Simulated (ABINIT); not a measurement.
## Single-point calculation, with input and output: HfO2

The run: single-point calculation of HfO2 (Fm-3m, 3 atoms in the cell). Method and program: Kohn-Sham DFT of a periodic cell, PBE, JTH PAW PBE v2.0, no spin polarisation (ABINIT 10.8.3).

The structure derives from an entry of the Crystallography Open Database.

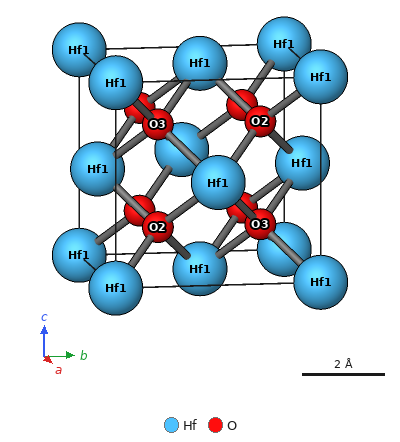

*The structure (ball-and-stick view of the cell 4 times as large as that of the calculation, set on its symmetry axes, seen slightly off an axis; atoms are numbered from 1 in the order of the input).*

Near neighbours in the crystal (not all of them lie inside the picture): Hf has 8 O at 2.21 Å; O has 4 Hf at 2.21 Å.

Key numbers

- outcome: converged
- space group (tolerance 0.01 Å): Fm-3m (225)
- electrons treated: 24
- free energy: −2246.5479 eV
- Fermi energy: 1.844 eV
- gap on the k-point mesh: 3.84 eV
- pressure: −5.80 GPa
- largest force (length of the vector): under 0.001 eV/Å
- hardware: 1 thread of Arm Neoverse V2, 24 GiB of memory available, shared host
- wall time: 26 s
- peak memory: 0.13 GiB

Remarks

Spin–orbit coupling is left out, which matters for Hf. The cell is under a tension of 5.8 GPa at this level, so it is not at its volume of zero pressure.

The input
```
# Pseudopotentials
pp_dirpath "./"
pseudos "Hf.GGA_PBE-JTH.xml, O.GGA_PBE-JTH.xml"

# Structure
acell 3*1.0 Angstrom
rprim
     0.0000000000     2.5575000000     2.5575000000
     2.5575000000     0.0000000000     2.5575000000
     2.5575000000     2.5575000000     0.0000000000
ntypat 2
znucl 72 8
natom 3
typat 1 2 2
xred
     0.0000000000     0.0000000000     0.0000000000
     0.7500000000     0.7500000000     0.7500000000
     0.2500000000     0.2500000000     0.2500000000

# Plane-wave basis
ecut 625.861884 eV
pawecutdg 45.0
pawxcdev 0

# k points
kptopt 1
ngkpt 9 9 9
nshiftk 1
shiftk 0.0 0.0 0.0

# Exchange and correlation
ixc 11

# Bands and occupations
nband 16
occopt 3
tsmear 0.136 eV

# SCF cycle
nstep 100
tolvrs 1.0e-9

# Output
iomode 3
prtwf 0
prtden 0
prteig 0
prtebands 0
enunit 1
```

Command:
```bash
abinit run.abi > log 2>&1
```

What the program printed
```
.Version 10.8.3 of ABINIT
 Symmetries : space group Fm -3 m (#225); Bravais cF (face-center cubic)
================================================================================
 Values of the parameters that define the memory need of the present run
     intxc =       0    ionmov =       0      iscf =      17    lmnmax =      18
     lnmax =       6     mgfft =      30  mpssoang =       3    mqgrid =    3001
     natom =       3  nloc_mem =       2    nspden =       1   nspinor =       1
    nsppol =       1      nsym =      48    n1xccc =       1    ntypat =       2
    occopt =       3   xclevel =       2
       mpw =        1218          nfft =       27000          nkpt =          35
 PAW method is used; the additional fine FFT grid is defined by:
   mgfftf=        45    nfftf =     91125
================================================================================
================================================================================

--------------------------------------------------------------------------------
------------- Echo of variables that govern the present computation ------------
--------------------------------------------------------------------------------
 -outvars: echo values of preprocessed input variables --------
            acell      1.8897261259E+00  1.8897261259E+00  1.8897261259E+00 Bohr
              amu      1.78490000E+02  1.59994000E+01
             ecut      2.30000000E+01 Hartree
           enunit           1
              ixc          11
         kptrlatt        9    0    0      0    9    0      0    0    9
          kptrlen      6.15137236E+01
            natom           3
            nband          16
            ngfft          30      30      30
          ngfftdg          45      45      45
             nkpt          35
            nstep         100
             nsym          48
           ntypat           2
           occopt           3
        pawecutdg      4.50000000E+01 Hartree
         pawxcdev           0
           prtden           0
        prtebands           0
           prteig           0
            prtwf           0
            rprim      0.0000000000E+00  2.5575000000E+00  2.5575000000E+00
                       2.5575000000E+00  0.0000000000E+00  2.5575000000E+00
                       2.5575000000E+00  2.5575000000E+00  0.0000000000E+00
          spgroup         225
           tolvrs      1.00000000E-09
           tsmear      4.99790782E-03 Hartree
            typat      1  2  2
           useylm           1
           xangst      0.0000000000E+00  0.0000000000E+00  0.0000000000E+00
                       3.8362500000E+00  3.8362500000E+00  3.8362500000E+00
                       1.2787500000E+00  1.2787500000E+00  1.2787500000E+00
            xcart      0.0000000000E+00  0.0000000000E+00  0.0000000000E+00
                       7.2494618505E+00  7.2494618505E+00  7.2494618505E+00
                       2.4164872835E+00  2.4164872835E+00  2.4164872835E+00
             xred      0.0000000000E+00  0.0000000000E+00  0.0000000000E+00
                       7.5000000000E-01  7.5000000000E-01  7.5000000000E-01
                       2.5000000000E-01  2.5000000000E-01  2.5000000000E-01
            znucl       72.00000    8.00000

================================================================================

 chkinp: Checking input parameters for consistency.

================================================================================
== DATASET  1 ==================================================================

--- !DatasetInfo
iteration_state: {dtset: 1, }
dimensions: {natom: 3, nkpt: 35, mband: 16, nsppol: 1, nspinor: 1, nspden: 1, mpw: 1218, }
cutoff_energies: {ecut:  23.0, pawecutdg:  45.0, }
electrons: {nelect:   2.40000000E+01, charge:   0.00000000E+00, occopt:   3.00000000E+00, tsmear:   4.99790782E-03, }
meta: {optdriver: 0, ionmov: 0, optcell: 0, iscf: 17, paral_kgb: 0, }
...

 Exchange-correlation functional for the present dataset will be:
  GGA: Perdew-Burke-Ernzerhof functional - ixc=11
  J.P.Perdew, K.Burke, M.Ernzerhof, PRL 77, 3865 (1996)

 Real(R)+Recip(G) space primitive vectors, cartesian coordinates (Bohr,Bohr^-1):
 R(1)=  0.0000000  4.8329746  4.8329746  G(1)= -0.1034560  0.1034560  0.1034560
 R(2)=  4.8329746  0.0000000  4.8329746  G(2)=  0.1034560 -0.1034560  0.1034560
 R(3)=  4.8329746  4.8329746  0.0000000  G(3)=  0.1034560  0.1034560 -0.1034560
 Unit cell volume ucvol=  2.2577379E+02 bohr^3
 Angles (23,13,12)=  6.00000000E+01  6.00000000E+01  6.00000000E+01 degrees

 Coarse grid specifications (used for wave-functions):

 getcut: wavevector=  0.0000  0.0000  0.0000  ngfft=  30  30  30
         ecut(hartree)=     23.000   => boxcut(ratio)=   2.03538

 Fine grid specifications (used for densities):

 getcut: wavevector=  0.0000  0.0000  0.0000  ngfft=  45  45  45
         ecut(hartree)=     45.000   => boxcut(ratio)=   2.13183

--- Pseudopotential description ------------------------------------------------
- pspini: atom type   1  psp file is ./Hf.GGA_PBE-JTH.xml
 Pseudopotential format is: paw10
 basis_size (lnmax)=  6 (lmn_size= 18), orbitals=   0   0   1   1   2   2
 Spheres core radius: rc_sph= 2.41119446
 Shapefunction is SIN type: shapef(r)=[sin(pi*r/rshp)/(pi*r/rshp)]**2
 Radius for shape functions =  2.41119446
 Compensation charge density is not taken into account in XC energy/potential

- pspini: atom type   2  psp file is ./O.GGA_PBE-JTH.xml
 Pseudopotential format is: paw10
 basis_size (lnmax)=  4 (lmn_size=  8), orbitals=   0   0   1   1
 Spheres core radius: rc_sph= 1.41465230
 Shapefunction is SIN type: shapef(r)=[sin(pi*r/rshp)/(pi*r/rshp)]**2
 Radius for shape functions =  1.20231231
 Compensation charge density is not taken into account in XC energy/potential

   2.44829958E+03                                ecore*ucvol(ha*bohr**3)
--------------------------------------------------------------------------------

================================================================================

--- !BeginCycle
iteration_state: {dtset: 1, }
solver: {iscf: 17, nstep: 100, nline: 4, wfoptalg: 10, }
tolerances: {tolvrs: 1.00E-09, }
...

     iter   Etot(hartree)      deltaE(h)  residm     nres2
 ETOT  1  -81.387362104338    -8.139E+01 2.504E+00 3.799E+01
 ETOT  2  -82.566912936305    -1.180E+00 6.906E-02 8.392E+00
 ETOT  3  -82.559907079253     7.006E-03 1.361E-02 1.721E+00
 ETOT  4  -82.558790464364     1.117E-03 4.866E-03 7.195E-02
 ETOT  5  -82.559104681459    -3.142E-04 5.208E-03 7.020E-02
 ETOT  6  -82.559104156860     5.246E-07 5.482E-03 4.272E-03
 ETOT  7  -82.559114293414    -1.014E-05 4.679E-03 1.692E-03
 ETOT  8  -82.559110874819     3.419E-06 5.084E-03 2.138E-05
 ETOT  9  -82.559111265792    -3.910E-07 2.618E-03 5.908E-05
 ETOT 10  -82.559111136378     1.294E-07 1.950E-03 3.981E-07
 ETOT 11  -82.559111145192    -8.813E-09 8.228E-04 4.514E-08
 ETOT 12  -82.559111145220    -2.808E-11 5.317E-04 1.082E-08
 ETOT 13  -82.559111145234    -1.388E-11 4.424E-04 1.124E-08
 ETOT 14  -82.559111145226     7.446E-12 3.007E-04 6.580E-11

 At SCF step   14       nres2   =  6.58E-11 < tolvrs=  1.00E-09 =>converged.

 Cartesian components of stress tensor (hartree/bohr^3)
  sigma(1 1)=  1.97000066E-04  sigma(3 2)=  0.00000000E+00
  sigma(2 2)=  1.97000066E-04  sigma(3 1)=  0.00000000E+00
  sigma(3 3)=  1.97000066E-04  sigma(2 1)=  0.00000000E+00

--- !ResultsGS
iteration_state: {dtset: 1, }
comment   : Summary of ground state results
lattice_vectors:
- [  0.0000000,   4.8329746,   4.8329746, ]
- [  4.8329746,   0.0000000,   4.8329746, ]
- [  4.8329746,   4.8329746,   0.0000000, ]
lattice_lengths: [   6.83486,    6.83486,    6.83486, ]
lattice_angles: [ 60.000,  60.000,  60.000, ] # degrees, (23, 13, 12)
lattice_volume:   2.2577379E+02
convergence: {deltae:  7.446E-12, res2:  6.580E-11, residm:  3.007E-04, diffor: null, }
etotal    :  -8.25591111E+01
entropy   :   0.00000000E+00
fermie    :   6.77496489E-02
cartesian_stress_tensor: # hartree/bohr^3
- [  1.97000066E-04,   0.00000000E+00,   0.00000000E+00, ]
- [  0.00000000E+00,   1.97000066E-04,   0.00000000E+00, ]
- [  0.00000000E+00,   0.00000000E+00,   1.97000066E-04, ]
pressure_GPa:  -5.7959E+00
xred      :
- [  0.0000E+00,   0.0000E+00,   0.0000E+00, Hf]
- [  7.5000E-01,   7.5000E-01,   7.5000E-01,  O]
- [  2.5000E-01,   2.5000E-01,   2.5000E-01,  O]
cartesian_forces: # hartree/bohr
- [  4.35265912E-31,   4.35265912E-31,  -7.25443186E-31, ]
- [  2.17632956E-30,   4.35265912E-31,  -2.03124092E-30, ]
- [ -2.61159547E-30,  -8.70531823E-31,   2.75668411E-30, ]
force_length_stats: {min:   9.51409819E-31, max:   3.89583930E-30, mean:   2.61862371E-30, }
...

 Integrated electronic density in atomic spheres:
 ------------------------------------------------
 Atom  Sphere_radius  Integrated_density
    1        2.41119          9.35824279
    2        1.41465          4.61179615
    3        1.41465          4.61179615

================================================================================

 ----iterations are completed or convergence reached----

 Mean square residual over all n,k,spin=   35.612E-07; max=  30.071E-05
 reduced coordinates (array xred) for    3 atoms
       0.000000000000      0.000000000000      0.000000000000
       0.750000000000      0.750000000000      0.750000000000
       0.250000000000      0.250000000000      0.250000000000
 rms dE/dt=  8.6451E-30; max dE/dt=  2.1036E-29; dE/dt below (all hartree)
    1       0.000000000000      0.000000000000      0.000000000000
    2       0.000000000000     -0.000000000000     -0.000000000000
    3      -0.000000000000     -0.000000000000      0.000000000000

 cartesian coordinates (angstrom) at end:
    1      0.00000000000000     0.00000000000000     0.00000000000000
    2      3.83625000000000     3.83625000000000     3.83625000000000
    3      1.27875000000000     1.27875000000000     1.27875000000000

 cartesian forces (hartree/bohr) at end:
    1      0.00000000000000     0.00000000000000    -0.00000000000000
    2      0.00000000000000     0.00000000000000    -0.00000000000000
    3     -0.00000000000000    -0.00000000000000     0.00000000000000
 frms,max,avg= 1.6711457E-30 2.7566841E-30   0.000E+00  0.000E+00  0.000E+00 h/b

 cartesian forces (eV/Angstrom) at end:
    1      0.00000000000000     0.00000000000000    -0.00000000000000
    2      0.00000000000000     0.00000000000000    -0.00000000000000
    3     -0.00000000000000    -0.00000000000000     0.00000000000000
 frms,max,avg= 8.5933766E-29 1.4175440E-28   0.000E+00  0.000E+00  0.000E+00 e/A
 length scales=  1.889726125908  1.889726125908  1.889726125908 bohr
              =  1.000000000000  1.000000000000  1.000000000000 angstroms
 Fermi (or HOMO) energy (eV) =   1.84356   Average Vxc (eV)= -11.71951
 Eigenvalues (   eV  ) for nkpt=  35  k points:
 kpt#   1, nband= 16, wtk=  0.00137, kpt=  0.0000  0.0000  0.0000 (reduced coord)
 -61.34263  -29.79721  -29.79721  -29.79721  -18.59614  -15.70791   -5.21238   -5.21238
  -5.21238   -0.62532   -0.62532   -0.62532    3.79979    3.79979    5.58974   10.08288
 prteigrs : prtvol=0 or 1, do not print more k-points.

--- !EnergyTerms
iteration_state     : {dtset: 1, }
comment             : Components of total free energy in Hartree
kinetic             :  2.04769564229520E+01
hartree             :  1.34431321438049E+01
xc                  : -1.49842419265010E+01
Ewald energy        : -6.72333630699203E+01
psp_core            :  1.08440380540515E+01
local_psp           : -2.75615891674773E+01
PAW spherical_terms : -1.75440408040116E+01
internal            : -8.25591083471018E+01
'-kT*entropy'       : -1.05399650589988E-08
total_energy        : -8.25591083576417E+01
total_energy_eV     : -2.24654778564359E+03
...

--- !EnergyTermsDC
iteration_state     : {dtset: 1, }
comment             : '"Double-counting" decomposition of free energy'
band_energy         : -1.48752321672678E+01
Ewald energy        : -6.72333630699203E+01
psp_core            :  1.08440380540515E+01
xc_dc               : -1.67561158284378E+01
PAW spherical_terms :  5.46156187688812E+00
internal            : -8.25591111346863E+01
'-kT*entropy'       : -1.05399650589988E-08
total_energy_dc     : -8.25591111452263E+01
total_energy_dc_eV  : -2.24654786149763E+03
...

--- !EnergyTermsWithPAWCore
iteration_state     : {dtset: 1, }
comment             : 'Components of total free energy, including PAW core contributions'
Total energy        : -1.52292339883133E+04
Total energy DC     : -1.52292339911009E+04
Total energy (eV)   : -4.14408568286415E+05
Total energy DC (eV): -4.14408568362269E+05
...

 Cartesian components of stress tensor (hartree/bohr^3)
  sigma(1 1)=  1.97000066E-04  sigma(3 2)=  0.00000000E+00
  sigma(2 2)=  1.97000066E-04  sigma(3 1)=  0.00000000E+00
  sigma(3 3)=  1.97000066E-04  sigma(2 1)=  0.00000000E+00

-Cartesian components of stress tensor (GPa)         [Pressure= -5.7959E+00 GPa]
- sigma(1 1)=  5.79594204E+00  sigma(3 2)=  0.00000000E+00
- sigma(2 2)=  5.79594204E+00  sigma(3 1)=  0.00000000E+00
- sigma(3 3)=  5.79594204E+00  sigma(2 1)=  0.00000000E+00

== END DATASET(S) ==============================================================
================================================================================

 -outvars: echo values of variables after computation  --------
            acell      1.8897261259E+00  1.8897261259E+00  1.8897261259E+00 Bohr
           etotal     -8.2559111145E+01
            fcart      4.3526591159E-31  4.3526591159E-31 -7.2544318598E-31
                       2.1763295579E-30  4.3526591159E-31 -2.0312409207E-30
                      -2.6115954695E-30 -8.7053182318E-31  2.7566841067E-30
            rprim      0.0000000000E+00  2.5575000000E+00  2.5575000000E+00
                       2.5575000000E+00  0.0000000000E+00  2.5575000000E+00
                       2.5575000000E+00  2.5575000000E+00  0.0000000000E+00
           strten      1.9700006596E-04  1.9700006596E-04  1.9700006596E-04
                       0.0000000000E+00  0.0000000000E+00  0.0000000000E+00
           xangst      0.0000000000E+00  0.0000000000E+00  0.0000000000E+00
                       3.8362500000E+00  3.8362500000E+00  3.8362500000E+00
                       1.2787500000E+00  1.2787500000E+00  1.2787500000E+00
             xred      0.0000000000E+00  0.0000000000E+00  0.0000000000E+00
                       7.5000000000E-01  7.5000000000E-01  7.5000000000E-01
                       2.5000000000E-01  2.5000000000E-01  2.5000000000E-01
 Calculation completed.
```
